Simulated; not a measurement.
System: GaP, space group P6_3mc (No. 186).

Starting cell:
```xyz
4
Lattice="3.8417 0.0000 0.0000 -1.9209 3.3270 0.0000 0.0000 0.0000 6.3329" Properties=species:S:1:pos:R:3 pbc="T T T"
Ga    0.0000    2.2180    0.0003
Ga    1.9209    1.1090    3.1668
P     0.0000    2.2180    2.3682
P     1.9209    1.1090    5.5346
```

How it was computed, with an electronic-structure code: Born effective charges by linear response at the zone centre, in units of the proton charge, Cartesian axes of the given cell; plane-wave DFT, no spin polarisation. Level: PBE.

k mesh 7×7×4; occupations fixed; potentials built-in PAW; wave cutoff 420 eV; density cutoff 1680 eV; program settings xc grid level 2, xc grid task dfpt_response.

Predict the mean Born effective charge of each atom. The cases: Ga 1; Ga 2; P 1; P 2.

All are equal in size, 2.09 e, and the charges add up to 0.00 e. Ga 1, Ga 2, P 1 and P 2 are equally anisotropic; for Ga 1: its diagonal components run from 2.03 to 2.20 e. The Born charge xx, in e, is 2.033 for Ga 1, 2.033 for Ga 2, −2.033 for P 1 and −2.033 for P 2. The Born charge zz, in e, is 2.204 for Ga 1, 2.204 for Ga 2, −2.204 for P 1 and −2.204 for P 2.

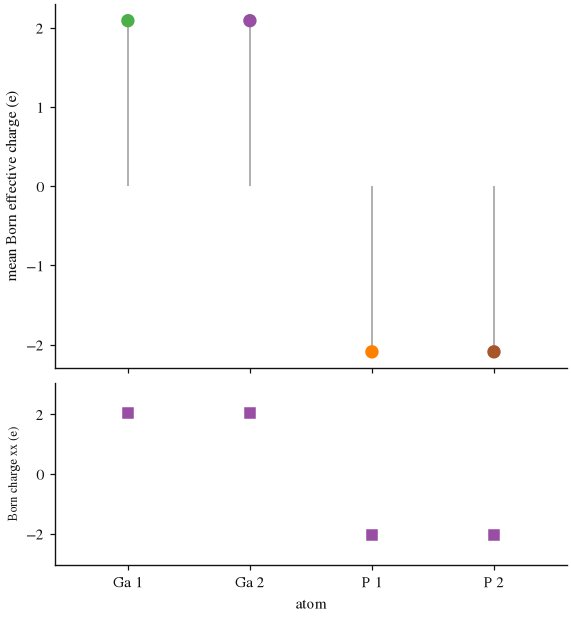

The PBE phonon run behind this needed 2.2 min of wall time on 2 threads of Arm Neoverse V2, with a peak memory of 0.83 GiB. Launch command: `dft run input.yaml --threads 2 --pin off --max-ram 5120MiB --backend cpu --events-out ev --progress --plain --runs-dir out`. The host was shared, and the program was a development build.
